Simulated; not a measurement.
The coordinates of a crystal:

```yaml
crystal:
  lattice:
    - [4.78237, 0.00000, 0.00000]
    - [-2.39118, 4.14165, 0.00000]
    - [0.00000, 0.00000, 13.05385]
  atoms:
    - { symbol: Al, position: [0.66667, 0.33333, 0.18549] }
    - { symbol: Al, position: [0.33333, 0.66667, 0.31451] }
    - { symbol: Al, position: [0.66667, 0.33333, 0.48117] }
    - { symbol: Al, position: [0.00000, 0.00000, 0.35216] }
    - { symbol: O, position: [0.63943, 0.66667, 0.41667] }
    - { symbol: O, position: [0.33333, 0.97277, 0.41667] }
    - { symbol: O, position: [0.02723, 0.36057, 0.41667] }
    - { symbol: O, position: [0.69390, 0.00000, 0.25000] }
    - { symbol: O, position: [0.00000, 0.69390, 0.25000] }
    - { symbol: O, position: [0.30610, 0.30610, 0.25000] }
    - { symbol: Al, position: [0.33333, 0.66667, 0.51883] }
    - { symbol: Al, position: [0.00000, 0.00000, 0.64784] }
    - { symbol: Al, position: [0.33333, 0.66667, 0.81451] }
    - { symbol: Al, position: [0.66667, 0.33333, 0.68549] }
    - { symbol: O, position: [0.30610, 0.00000, 0.75000] }
    - { symbol: O, position: [0.00000, 0.30610, 0.75000] }
    - { symbol: O, position: [0.69390, 0.69390, 0.75000] }
    - { symbol: O, position: [0.36057, 0.33333, 0.58333] }
    - { symbol: O, position: [0.66667, 0.02723, 0.58333] }
    - { symbol: O, position: [0.97277, 0.63943, 0.58333] }
    - { symbol: Al, position: [0.00000, 0.00000, 0.85216] }
    - { symbol: Al, position: [0.66667, 0.33333, 0.98117] }
    - { symbol: Al, position: [0.00000, 0.00000, 0.14784] }
    - { symbol: Al, position: [0.33333, 0.66667, 0.01883] }
    - { symbol: O, position: [0.97277, 0.33333, 0.08333] }
    - { symbol: O, position: [0.66667, 0.63943, 0.08333] }
    - { symbol: O, position: [0.36057, 0.02723, 0.08333] }
    - { symbol: O, position: [0.02723, 0.66667, 0.91667] }
    - { symbol: O, position: [0.33333, 0.36057, 0.91667] }
    - { symbol: O, position: [0.63943, 0.97277, 0.91667] }
```

Describe what this structure looks like.

The structure is one of Al2O3. The structure has R-3c (No. 167) symmetry and a rhombohedral (trigonal R) lattice. Type of structure: corundum. The cell has 30 atoms, namely 12 Al, 18 O. The Al atoms are each bonded to six O in a distorted octahedral arrangement at 1.86 to 1.98 Å. Each O atom is coordinated by four Al at 1.86 to 1.98 Å. The bonds build a three-dimensional framework.

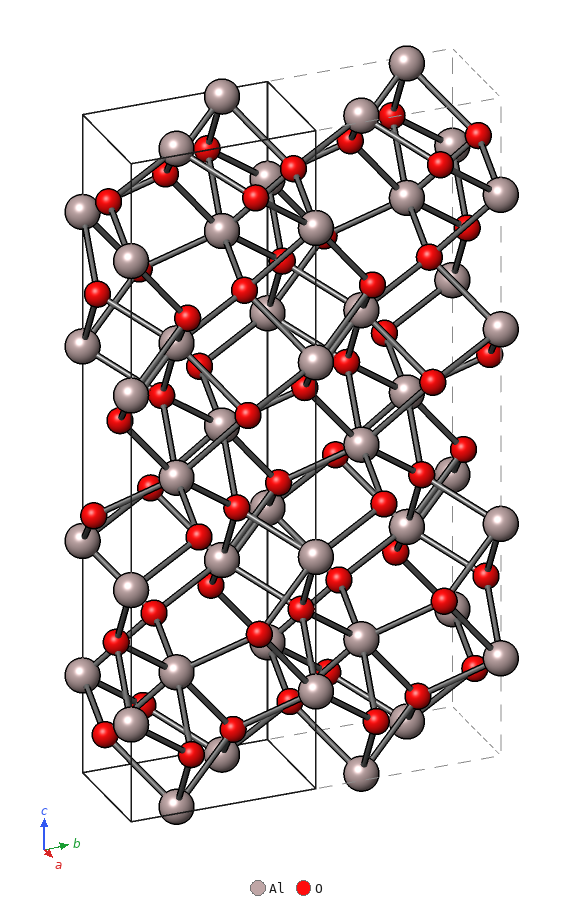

Shown here is a ball-and-stick view of the crystal, taken slightly off an axis. A 1×2×1 array of cells is drawn; the conventional unit cell has the solid edges.

Note that this is a structure as deposited in the Crystallography Open Database, scaled to 101.4 % of the listed volume, and that it hasn't been relaxed. It was run through an electronic-structure code as a DFT input.

Timing: the run behind this (10 atoms in its input) took 2.4 min (wall time) on one thread (processor not recorded). The program was a development build.
